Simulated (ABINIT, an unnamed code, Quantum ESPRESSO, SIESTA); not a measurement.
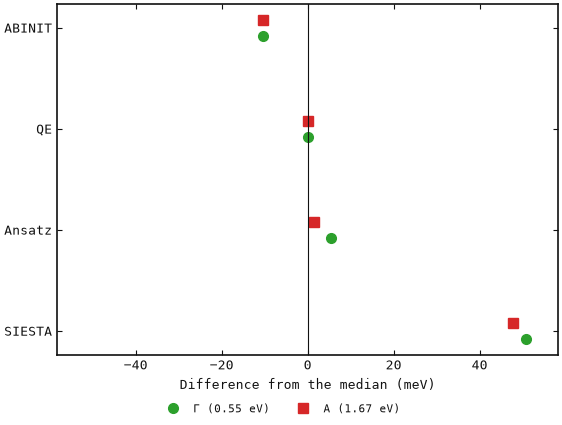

Lowest conduction level at each named k point, counted from the valence-band top at Γ, for wurtzite InP, space group P6_3mc (No. 186), 4 atoms in the cell; a = 4.168 Å, c = 6.840 Å (hexagonal axes). Four programs ran PBEsol (no spin polarisation, no spin-orbit coupling) on the same cell and 7×7×4 k mesh. The plot shows each result less the median of the plane-wave runs, which the legend gives.

What spread should one expect between these programs?

The plane-wave programs (unnamed code, ABINIT and Quantum ESPRESSO) agree within 16 meV at these points. SIESTA departs by up to +51 meV (at Γ).

| program | kind | valence electrons | Γ (eV) | A (eV) |
| --- | --- | --- | --- | --- |
| SIESTA | local basis | 36 | 0.605 | 1.717 |
| unnamed code | plane waves | 36 | 0.560 | 1.671 |
| Quantum ESPRESSO | plane waves | 36 | 0.555 | 1.670 |
| ABINIT | plane waves | 36 | 0.544 | 1.659 |

Settings. PseudoDojo 0.4 standard (PBEsol files), Fermi-Dirac smearing of 0.05 eV (SIESTA). Unnamed-code PAW, 420 eV cutoff, Fermi-Dirac smearing of 0.05 eV (unnamed code). PseudoDojo 0.4.1 SR PBEsol standard, 952 eV cutoff, Fermi-Dirac smearing of 0.05 eV (Quantum ESPRESSO). JTH PAW PBE v2.0, 544 eV cutoff, Fermi-Dirac smearing of 0.05 eV (ABINIT 10.8.3 (patched build)).

Spin-orbit coupling is left out, which matters for In. LDA, GGA and most meta-GGA functionals understate gaps. The usual form of InP is zincblende. The unnamed code and ABINIT: the PAW data sets were made with another functional. SIESTA: the basis of atomic orbitals isn't converged, which shifts gaps and empty levels.

Wall-clock times with 4 atoms in the input: PBEsol single point in the unnamed code, 2.3 s on 2 threads. The hosts were shared, and the unnamed code was a development build. The version of Quantum ESPRESSO was 7.5.
